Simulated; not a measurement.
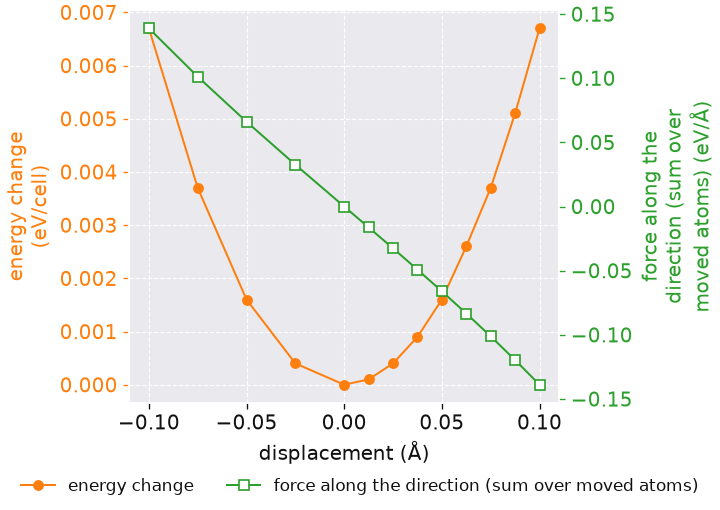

The plot gives the computed energy change and force along the direction (sum over moved atoms) against displacement for AgCl, space group Fm-3m (No. 225).

Starting cell:
```xyz
2
Lattice="0.0000 2.7731 2.7731 2.7731 0.0000 2.7731 2.7731 2.7731 0.0000" Properties=species:S:1:pos:R:3 pbc="T T T"
Ag    2.7731    2.7731    2.7731
Cl    0.0000    0.0000    0.0000
```

Calculation: all atoms of one element of a crystal moved along a line, all else fixed, by plane-wave density functional theory with PAW datasets, free energies less that of the undisturbed cell; scalar-relativistic. Level: r2SCAN, no spin polarisation.

```tsv
setting	value
wave cutoff	500 eV
k mesh	8×8×8
occupations	Gaussian
smearing width	0.05 eV
k shift	(0, 0, 0) (mesh steps)
start	as given
moved element	Ag
direction	(0, 0, -1) (Cartesian unit vector)
```

The points at displacement −0.075, −0.025, 0.05 and 0.1 follow from computed ones by symmetry.

**At which displacement is the energy change least?**

The lowest computed point is at displacement 0.0000 Å (0.0000 eV/cell).

**What does the force along the direction (sum over moved atoms) do across the range?**

It falls from 0.1389 eV/Å at displacement −0.1000 Å to −0.1389 eV/Å at 0.1000 Å, and changes sign near 0.000 Å.

**What does the calculation give for the harmonic force constant k (E = k x²/2 near the start)?**

1.3 eV/Å².

Caveats: reference crystal is not relaxed.

Timing: 9 of the runs behind this (r2SCAN single point; inputs of 2 atoms) took 4.8 to 12 s of wall time each (median 8.9 s), on one thread of Arm Neoverse V1 or virtual AMD Turin (Zen 5). Launch command: `dft run input.yaml --threads 1 --pin off --max-ram 2560MiB --backend cpu --events-out ev --progress --plain --runs-dir out`. The hosts were shared with other jobs. The program was a development build.
